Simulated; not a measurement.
Density-of-states calculation of Gd$_{2}$CuO$_{4}$ (part 1 of 2)

System: Gd$_{2}$CuO$_{4}$ (disordered cell, 14 atoms in the cell).
Method: DFT PBE, scalar-relativistic, plane waves, PAW, spin-polarised.

The structure derives from an entry of the Crystallography Open Database. It belongs to a series of runs on one base structure; here: the glass on a finer mesh. Figures and captions count atoms from 1; the log counts them from 0 in places.

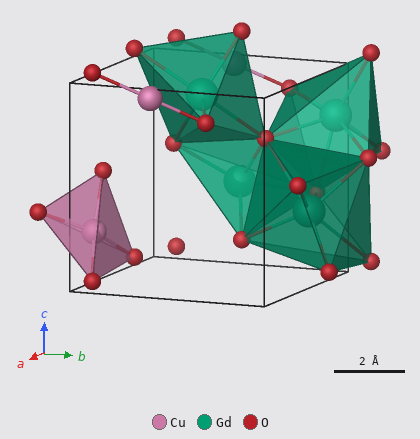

The structure (polyhedral view of the cell of the calculation, seen slightly off an axis; polyhedra are completed across the faces of the cell). An atom can appear more than once, as a periodic image.

## Results in brief

```csv
quantity,value
outcome,converged
electrons treated,158
free energy,−55132.3729 eV
Fermi energy,9.005 eV
gap on the k-point mesh,0.70 eV
net moment of the cell,28.00 μB
integrated absolute moment,28.05 μB
pressure,0.12 GPa
largest force (length of the vector),0.466 eV/Å
hardware,"8 threads of Arm Neoverse V1, 24 GiB of memory available, shared host"
wall time,26 s (CPU time 3.3 min)
peak memory,1.7 GiB
```

The electronic state found may not be the lowest one. Semilocal DFT without U tends to delocalise the f electrons of such compounds and to underestimate the gap.

## Input file
```yaml
crystal:
  lattice:
    - [6.0967079726, 0.0, 0.0]
    - [0.0, 6.0967079726, 0.0]
    - [0.0, 0.0, 6.0967079726]
  atoms:
    - { symbol: Cu, position: [-0.0002090321, 0.4131742354, 0.9560180566] }
    - { symbol: Cu, position: [0.8998343012, 0.0818764273, 0.277144087] }
    - { symbol: Gd, position: [0.4422376519, 0.9892481261, 0.363608115], spin: 7.45 }
    - { symbol: Gd, position: [0.5271770971, 0.4758003866, 0.9006614135], spin: 7.4 }
    - { symbol: Gd, position: [0.1765159585, 0.518696596, 0.4288708192], spin: 7.38 }
    - { symbol: Gd, position: [0.048287187, 0.9558850678, 0.7548611966], spin: 7.47 }
    - { symbol: O, position: [0.75667111, 0.0669009206, 0.5442563016] }
    - { symbol: O, position: [0.6598025262, 0.185600455, 0.1223079433] }
    - { symbol: O, position: [0.8571115291, 0.6373173034, 0.8296348682] }
    - { symbol: O, position: [0.2992976866, 0.2321117818, 0.6117639629] }
    - { symbol: O, position: [0.3366856964, 0.7195639066, 0.674892815] }
    - { symbol: O, position: [0.423656813, 0.6350587855, 0.1983792529] }
    - { symbol: O, position: [0.0772913304, 0.8713286156, 0.3852955219] }
    - { symbol: O, position: [0.1269468186, 0.1715802236, 0.0828719864] }
basis:
  ecutwfc: 420
kpoints:
  mp_grid: { grid: [2, 2, 2] }
hamiltonian:
  xc: pbe
scf:
  occupations: { method: gaussian, width: 0.05 }
  lower_state_search: "off"
  n_extra_bands: 98
output:
  forces: true
  stress: true
  eigenvalues: true
  populations: true
  hubbard: { sites: [{ species: Gd, l: f }] }
  dos: { projected: true, de: 0.05 }
  bader: true
magnetization:
  spin_polarized: true
checkpoint:
  read: start.run
  write: ck
  compress: false
  write_wavefunctions: false
  write_every: 100000
```

Command:
```bash
dft run input.yaml --threads 8 --pin off --max-ram 14336MiB --backend cpu --events-out ev --progress --plain --runs-dir out
```

## What the program printed
```
Warning: checkpoint.read: spin seed differs: saved 9ce92302bbcf…, current 49733bdc29c2…; the loaded state replaces the seed-built initial guess (but the starting_ns of a DFT+U solve that opens without the state's occupation matrices), so the run may converge into the producing seed's basin, or, where the symmetry group that follows from this deck's starting moments and starting_ns does not hold the saved magnetisation, lose that magnetisation at its first build. Where atoms have moved since the state was saved, this difference can also decide whether moments are moved with them. A self-consistent run of this deck without the state starts from its starting moments and, under a DFT+U term, its starting_ns
Gd: projections on atomic orbitals take those of the free atom [Kr 4d10] 4f7 5s2 5p6 5d1 6s2, of charge +0.00 (hamiltonian.pseudopotentials.projection_atoms); the dataset's partial waves leave at most 2.5e-4 of an orbital's norm unspanned inside its sphere
scf.n_extra_bands = 98 over 79 filled bands (N_el = 158.0): the run solves 177 bands
Engine: dft, aarch64-unknown-linux-gnu
Pseudopotentials: kind: paw
Pseudopotential: Cu, paw, valence charge 19, recommended cutoff 420 eV (normal), Cu.paw
Pseudopotential: Gd, paw, valence charge 18, recommended cutoff 420 eV (normal), Gd.paw
Pseudopotential: O, paw, valence charge 6, recommended cutoff 420 eV (normal), O.paw
Functional definition: PBE
  parameter kappa = 0.804
  parameter beta = 0.06672455060314922
  exchange = pbe_x(kappa = kappa, mu = beta*pi^2/3)
  correlation = pbe_c(beta = beta)
Crystal: 14 atoms, lattice volume = 226.614 Å³
Basis set: ecut = 420 eV, 4385 PW (Γ), exchange–correlation on 90×90×90 points (8 copies of the dense FFT grid, shifted against one another)
Bands: 177, of which v1, the nominal top of the filled ones, is band 79 counted from 1 (78 counted from 0)
Symmetry: 1 space group operations
Space group: P1 (ITA 1), of the structure as read, at distance tolerance 6.1e-5 Å
Magnetic group: BNS 1.1 (UNI 1), of the structure as read, at distance tolerance 6.1e-5 Å
k-points: 8
Non-local potential: Cu, projectors of the file, l = 0: 3, l = 1: 2, l = 2: 3, l = 3: 1
Non-local potential: Gd, projectors of the file, l = 0: 3, l = 1: 2, l = 2: 2, l = 3: 3
Non-local potential: O, projectors of the file, l = 0: 2, l = 1: 2, l = 2: 1
PAW form: soft (Blöchl's): semilocal exchange-correlation on the pseudo side does not see the compensation charge
PAW one-centre angular grid: Cu, 590 points (default); XC on 64 Gauss nodes
PAW one-centre angular grid: Gd, 590 points (default); XC on 64 Gauss nodes
PAW one-centre angular grid: O, 110 points (default); XC on 64 Gauss nodes
Initial density: read from a saved state, or passed on in memory by an earlier SCF of this step, an earlier step, the calling program or the single point that the run made first
Stability of the state it starts from, as read at its close in the collinear treatment: not read negative (Ritz values of 1 − χ₀K, real part plus size of imaginary part, from 1.0 to 1.1, by its mixing steps under no symmetry); its run was given moments
Starting moments: Σ|m| = 29.7 μB on 4 of 14 sites; this step starts from the density that it was given
Initial wavefunctions: pseudopotential atomic-orbital guess
Functional: x = pbe(κ = 0.804, μ = 0.2195149727645171), c = pbe(β = 0.06672455060314922)
iter 1 solved again at ethr=6.95e-5 eV; its pass at ethr=3.10e-3 eV (dr2=1.10e-1 eV) is discarded
SCF iter   1: F=—  HF=-55132.392496 eV  |F-HF|=—  |Δ(HF+E_count)|=         —  Δρ=4.07e-3 (↑4.07e-3 ↓3.55e-3)  dr2=1.10e-1  dr2_m=6.97e-4  M=28.000 μB ∫|m|=28.053 μB  β_m=0.30  ethr=6.95e-5  ⟨swp⟩=7.9  Hψ=17089  notcnv=0  defer=3
preconditioner: auto → Resta (q_TF=auto, 2.569 Å⁻¹)  ε∞=2.9  [insulator: Δε(μ)=0.762 eV  Ē_g=20.535 eV  σ=0.050 eV  W_gap=1.00  n_scr=80 (ndim 8)  ℏωp=28.6 eV  f_vac=0.162  D(μ)=0.00/eV (n_scr^D=0)  ε∞_Penn≈2.9]
spin=Collinear: Resta preconditioning applied to the charge; magnetization (m = ρ↑ − ρ↓) channel mixes plain (no charge-response kernel on spin).
SCF iter   2: F=—  HF=-55132.378447 eV  |F-HF|=—  |Δ(HF+E_count)|=   1.40e-2  Δρ=2.39e-3 (↑2.39e-3 ↓2.29e-3)  dr2=2.28e-2  dr2_m=4.73e-4  M=28.000 μB ∫|m|=28.051 μB  β_m=0.29  ethr=6.95e-5  ⟨swp⟩=2.1  Hψ=4052  notcnv=0  defer=376
SCF iter   3: F=—  HF=-55132.374939 eV  |F-HF|=—  |Δ(HF+E_count)|=   3.51e-3  Δρ=1.68e-3 (↑1.68e-3 ↓1.32e-3)  dr2=1.14e-2  dr2_m=3.02e-4  M=28.000 μB ∫|m|=28.051 μB  β_m=0.34  ethr=1.44e-5  ⟨swp⟩=2.0  Hψ=3659  notcnv=0  defer=381
SCF iter   4: F=—  HF=-55132.373819 eV  |F-HF|=—  |Δ(HF+E_count)|=   1.12e-3  Δρ=1.00e-3 (↑1.00e-3 ↓8.72e-4)  dr2=5.77e-3  dr2_m=1.23e-4  M=28.000 μB ∫|m|=28.051 μB  β_m=0.31  ethr=7.22e-6  ⟨swp⟩=2.0  Hψ=2429  notcnv=0  defer=381
SCF iter   5: F=—  HF=-55132.372974 eV  |F-HF|=—  |Δ(HF+E_count)|=   8.46e-4  Δρ=3.88e-4 (↑3.88e-4 ↓3.39e-4)  dr2=8.07e-4  dr2_m=3.30e-5  M=28.000 μB ∫|m|=28.050 μB  β_m=0.30  ethr=3.65e-6  ⟨swp⟩=2.0  Hψ=2299  notcnv=0  defer=381
SCF iter   6: F=—  HF=-55132.372951 eV  |F-HF|=—  |Δ(HF+E_count)|=   2.29e-5  Δρ=1.79e-4 (↑1.57e-4 ↓1.79e-4)  dr2=2.04e-4  dr2_m=1.16e-5  M=28.000 μB ∫|m|=28.050 μB  β_m=0.44  ethr=5.11e-7  ⟨swp⟩=2.0  Hψ=2253  notcnv=0  defer=381
SCF iter   7: F=—  HF=-55132.373012 eV  |F-HF|=—  |Δ(HF+E_count)|=   6.16e-5  Δρ=9.45e-5 (↑7.12e-5 ↓9.45e-5)  dr2=5.35e-5  dr2_m=2.36e-6  M=28.000 μB ∫|m|=28.050 μB  β_m=0.48  ethr=1.29e-7  ⟨swp⟩=2.3  Hψ=2303  notcnv=0  defer=381
SCF iter   8: F=—  HF=-55132.372895 eV  |F-HF|=—  |Δ(HF+E_count)|=   1.17e-4  Δρ=3.88e-5 (↑3.88e-5 ↓3.20e-5)  dr2=8.76e-6  dr2_m=3.78e-7  M=28.000 μB ∫|m|=28.050 μB  β_m=0.51  ethr=3.38e-8  ⟨swp⟩=2.0  Hψ=2394  notcnv=0  defer=393
SCF iter   9: F=—  HF=-55132.372898 eV  |F-HF|=—  |Δ(HF+E_count)|=   3.15e-6  Δρ=1.97e-5 (↑1.97e-5 ↓1.95e-5)  dr2=2.66e-6  dr2_m=1.28e-7  M=28.000 μB ∫|m|=28.050 μB  β_m=0.65  ethr=5.54e-9  ⟨swp⟩=2.0  Hψ=2376  notcnv=0  defer=393
SCF iter  10: F=—  HF=-55132.372900 eV  |F-HF|=—  |Δ(HF+E_count)|=   1.97e-6  Δρ=1.41e-5 (↑1.41e-5 ↓1.31e-5)  dr2=1.46e-6  dr2_m=1.59e-8  M=28.000 μB ∫|m|=28.050 μB  β_m=0.54  ethr=1.68e-9  ⟨swp⟩=2.0  Hψ=2483  notcnv=0  defer=410
SCF iter  11: F=—  HF=-55132.372900 eV  |F-HF|=—  |Δ(HF+E_count)|=   8.33e-8  Δρ=4.25e-6 (↑3.35e-6 ↓4.25e-6)  dr2=1.01e-7  dr2_m=5.93e-9  M=28.000 μB ∫|m|=28.050 μB  β_m=0.61  ethr=6.33e-11  ⟨swp⟩=8.7  Hψ=16396  notcnv=0
SCF iter  12: F=-55132.372900 eV  HF=-55132.372900 eV  |F-HF|=9.42e-9  |Δ(HF+E_count)|=   6.67e-8  Δρ=2.22e-6 (↑2.22e-6 ↓1.90e-6)  dr2=3.10e-8  dr2_m=1.77e-9  M=28.000 μB ∫|m|=28.049 μB  ethr=6.33e-11  ⟨swp⟩=3.4  Hψ=5856  notcnv=0
SCF 1 converged in 12 iterations: F = -55132.372900 eV  dr2 = 3.10e-8
  greatest PAW one-centre occupation: 1.000 electrons in one spin orbital (limit 2), on the Cu atom at site 0 (counted from 0), in its partial waves of l = 0
```

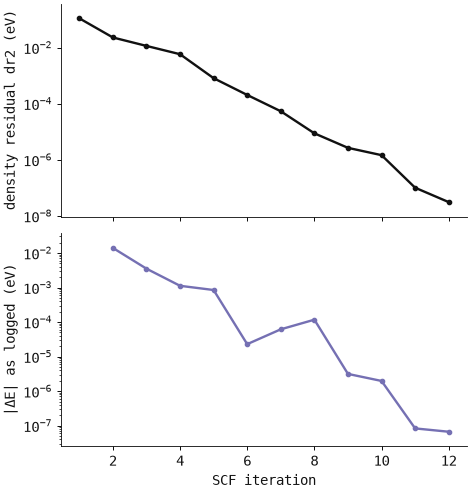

Convergence of the self-consistent field: density residual dr2 and size of the energy change against the SCF iteration. The residual falls at every step.

```
SCF converged after 12 iterations
Magnetization: 28.0000 μB (93.0000 up, 65.0000 down)
Absolute magnetization: 28.0523 μB (∫|ρ↑−ρ↓|, with the PAW one-centre terms)
Spin contamination: 0.0315 ħ² per cell (⟨S²⟩ above its minimum at these occupations)
Per-site moments (μB) at R_I (Å): [(0.012700787574404685, 0.7399522168185466), (0.01881316190943363, 0.7439920825976786), (6.7763588444558165, 0.9326558532391165), (6.72923983375994, 0.8881365313119777), (6.71390720031543, 0.8945695594816832), (6.790511960500147, 0.9467453883173133), (-4.465976319827072e-6, 0.7630901083163075), (0.01342633912030004, 0.7642465123227802), (-0.0006594345575183687, 0.7399522168185466), (0.0025792062396696822, 0.9090425434777438), (0.004002065737976816, 0.8945695594816832), (-0.0015812970323572178, 0.8881365313119777), (0.0061137990698433035, 0.7439920825976786), (0.005056431074308324, 0.7570961098014887)]
Free energy (F): -55132.372900 eV
Harris-Foulkes:  -55132.372900 eV  (|F-HF|=9.42e-9)
Internal energy: -55132.372900 eV  (E = F + TS)
E sigma→0 (E₀):  -55132.372900 eV
Fermi energy:    9.005132 eV
--- Per-component energies (eV) ---
  E_band       = -1193.857340
  E_kinetic    = 3608.270705
  E_local      = -24235.495226  (includes V_loc(G=0)·N_el)
  E_nonlocal   = 2312.148806
  E_hartree    = 10352.291837
  E_xc         = -1706.505249
  E_vxc        = -2000.824582  (∫ρ·V_xc dr)
  E_paw        = -30375.952724  (= ΣΔE_a)
  E_vpaw       = -1582.560747  (= ΣTr[D̂ρ^β])
  E_aug_tail   = 0.019640  (compensation charges beyond the density's cutoff)
  E_ewald      = -15087.150690
  E_smearing   = -0.000000  (= −TS)
  E_closure    = -0.000000  (closes the sum)
  Σ components = -55132.372900   (vs F -55132.372900, Δ=0.00e0)
--- Forces (eV/Å), atoms counted from 1 ---
  atom   1  Cu     0.22329696     0.04745866     0.15999004
  atom   2  Cu     0.08652698    -0.08334223    -0.04823195
  atom   3  Gd     0.20527496    -0.16795691    -0.17154903
  atom   4  Gd    -0.07052458    -0.07631344    -0.25596225
  atom   5  Gd    -0.22709113    -0.22353498    -0.30252547
  atom   6  Gd    -0.17591226    -0.19640089     0.32141492
  atom   7  O     -0.02653733     0.12675058     0.01541268
  atom   8  O     -0.18752205     0.16114699    -0.28350887
  atom   9  O     -0.08499676    -0.10836180    -0.15702744
  atom  10  O     -0.08574286     0.07408023     0.20573235
  atom  11  O      0.32122518     0.02432945     0.33630491
  atom  12  O      0.01318884     0.15886506     0.13021111
  atom  13  O     -0.09287385     0.13629584     0.07318348
  atom  14  O      0.10165774     0.12699952    -0.02349018
  max |Σ_I F_I| component: 4.57e-5 eV/Å
--- Stress (GPa, compression-positive) ---
        2.283407      -2.329207      -1.040328
       -2.329206      -0.566372      -0.120851
       -1.040325      -0.120852      -1.354681
  P = ⅓ Tr σ = 0.1208 GPa (1.208 kbar)
--- Band table (eV; the first three rows and the last of 16) ---
  k-point 0 ↑: bands = ["-104.4479", "-102.6079", "-62.0998", "-62.0591", "-61.2082", "-60.1673", "-59.9166", "-59.8986", "-34.3764", "-34.3409", "-34.2924", "-34.1327", "-12.8225", "-12.5463", "-12.3515", "-12.2044", "-12.0701", "-11.9961", "-11.9212", "-11.8673", "-11.7593", "-11.7308", "-11.6111", "-11.5332", "-9.1169", "-8.0923", "-7.6730", "-7.5300", "-7.4045", "-6.9837", "-6.6994", "-6.3555", "3.3991", "3.4686", "3.7377", "4.2792", "4.4231", "4.6955", "4.9176", "5.2233",
      "5.3293", "5.4089", "5.5514", "5.6250", "5.6446", "5.7067", "5.8245", "5.8622", "5.8852", "5.9111", "5.9548", "6.0046", "6.0127", "6.0623", "6.1395", "6.1531", "6.1639", "6.1799", "6.2164", "6.2201", "6.2308", "6.2443", "6.2625", "6.2794", "6.3064", "6.3144", "6.3265", "6.3485", "6.3840", "6.4087", "6.4108", "6.4202", "6.4862", "6.6025", "6.6304", "6.7006", "6.7746", "6.9146", "7.0000", "7.1681",
      "7.2831", "7.3797", "7.4918", "7.5381", "7.6909", "7.8122", "7.8687", "8.0118", "8.1070", "8.3058", "8.3296", "8.4168", "8.6032", "9.6679", "11.5759", "12.5254", "12.8387", "13.2278", "13.7109", "13.8265", "13.9063", "14.0951", "14.4442", "14.6181", "14.8161", "14.8808", "15.1853", "15.3247", "15.3477", "15.8273", "16.2461", "16.4696", "16.5686", "16.9738", "17.2314", "17.4005", "17.7128", "17.9959", "18.2648", "18.5572",
      "18.8208", "19.5020", "19.6980", "20.3486", "20.4557", "20.5576", "21.0848", "21.2674", "21.9508", "22.2283", "22.4616", "22.6944", "23.2845", "23.6230", "23.7459", "24.4987", "24.6736", "24.7610", "25.1152", "25.8686", "26.0706", "26.1766", "26.7037", "26.8036", "26.9958", "27.3839", "27.4684", "27.6356", "28.1297", "28.4959", "28.8222", "28.9894", "29.4971", "29.5550", "29.7042", "30.0482", "30.1265", "30.4192", "30.4923", "30.7765",
      "31.1589", "31.1961", "31.2703", "31.4654", "31.9993", "32.3661", "32.4849", "32.7693", "32.9535", "33.0771", "33.4261", "33.5793", "33.8431", "34.1417", "34.4181", "34.5839", "34.8158"]
```
